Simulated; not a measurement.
Sr2BBrN2

```
CELL_PARAMETERS angstrom
4.15811 0.00000 0.00000
-2.07906 3.60103 0.00000
0.00000 0.00000 26.90541
ATOMIC_POSITIONS crystal
Sr 0.00000 0.00000 0.24733
Sr 0.66667 0.33333 0.58066
Sr 0.33333 0.66667 0.91399
Sr 0.66667 0.33333 0.08601
Sr 0.33333 0.66667 0.41934
Sr 0.00000 0.00000 0.75267
B 0.33333 0.66667 0.16667
B 0.00000 0.00000 0.50000
B 0.66667 0.33333 0.83333
Br 0.00000 0.00000 0.00000
Br 0.66667 0.33333 0.33333
Br 0.33333 0.66667 0.66667
N 0.33333 0.66667 0.11671
N 0.00000 0.00000 0.45004
N 0.66667 0.33333 0.78337
N 0.33333 0.66667 0.21663
N 0.00000 0.00000 0.54996
N 0.66667 0.33333 0.88329
```

Space group R-3m; a structure from a database of computed crystals, not necessarily the ambient phase; changed on purpose from its base cell (volume × 1.03, shape and atoms relaxed).

Computed with an electronic-structure code, DFT r2SCAN, scalar-relativistic, plane waves, PAW.

Question: What can the converged valence pseudo-density and electron localisation function tell about the bonding?

Answer: B–N (1.34 Å): the density is about 2.1 e/Å³ at the midpoint; the ELF peaks at about 0.85 between the atoms (inside overlapping PAW spheres, so only a guide); a shared but strongly polarised pair.

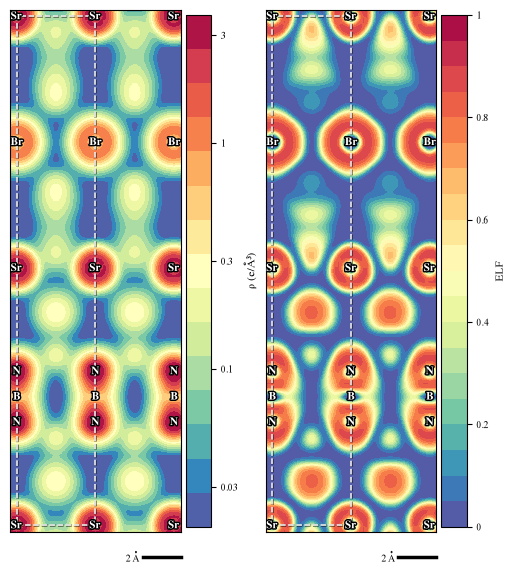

Computed valence pseudo-density and electron localisation function on the (100) plane of the conventional cell, in this order. 

Core electrons are frozen (PAW), and the valence fields are smoothed inside the atomic spheres.

Run time: the r2SCAN fixed-volume relaxation behind this (6 atoms in its input) needed 3 min of wall time on one thread of AMD EPYC (Zen 3), with a peak memory of 0.8 GiB. Command: `dft run input.yaml --threads 1 --pin off --max-ram 2560MiB --backend cpu --events-out ev --progress --plain --runs-dir out`. The host was shared, and the program was a development build.
